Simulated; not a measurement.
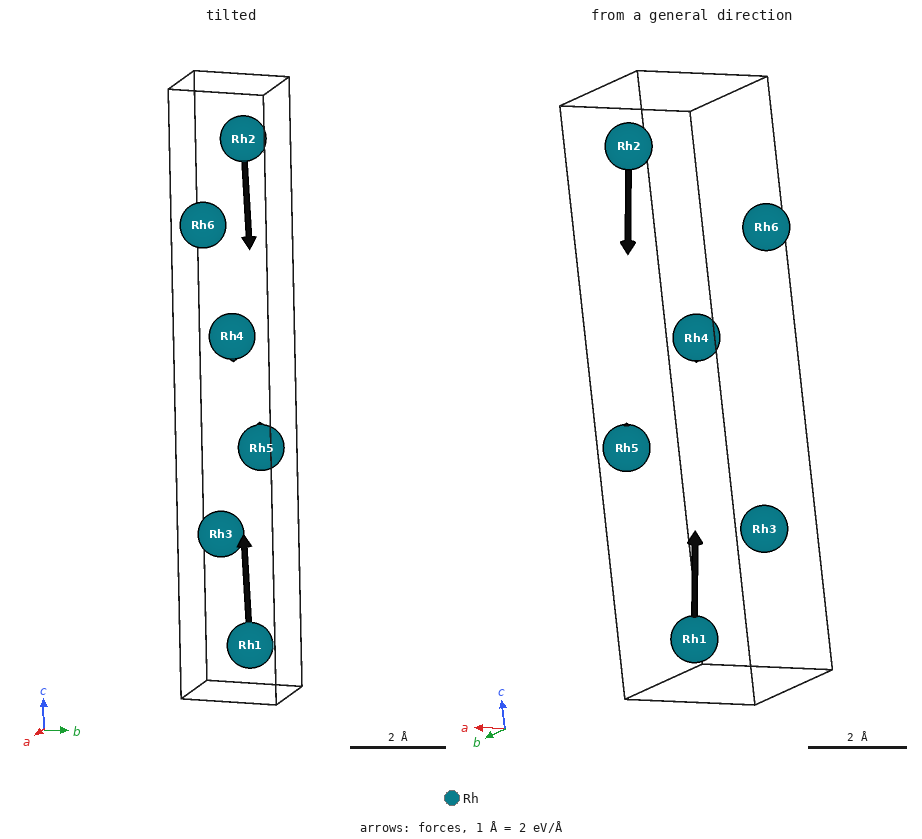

A spheres-only rendering, viewed slightly off an axis and from a general direction. The wireframe shows the simulation cell. The arrows are the computed forces on the atoms.

System: Rh. Electronic-structure method: unnamed code, DFT PBE, scalar-relativistic, plane waves, PAW. Parameters: a basis cut at 420 eV, k-points on a 20×20×4 grid, Gaussian smearing of 0.15 eV, no spin polarisation.

Q: Judging by the arrows, is the geometry relaxed?

A: No. The atoms still feel forces of up to about 3.8 eV/Å, far above a usual threshold of 0.01 to 0.03 eV/Å.

Q: Where does the largest force act?

A: Rh1 and Rh2, about 3.8 eV/Å.

It goes back to a structure as deposited in the Crystallography Open Database. The cell was then strained or its atoms displaced on purpose. An electronic-structure calculation with the program was run on it.

The PBE single point behind this (6 atoms in its input) took 47 s of wall time on 2 threads of Arm Neoverse V2, with a peak memory of 1.5 GiB. The host was shared with other jobs. The program was a development build.
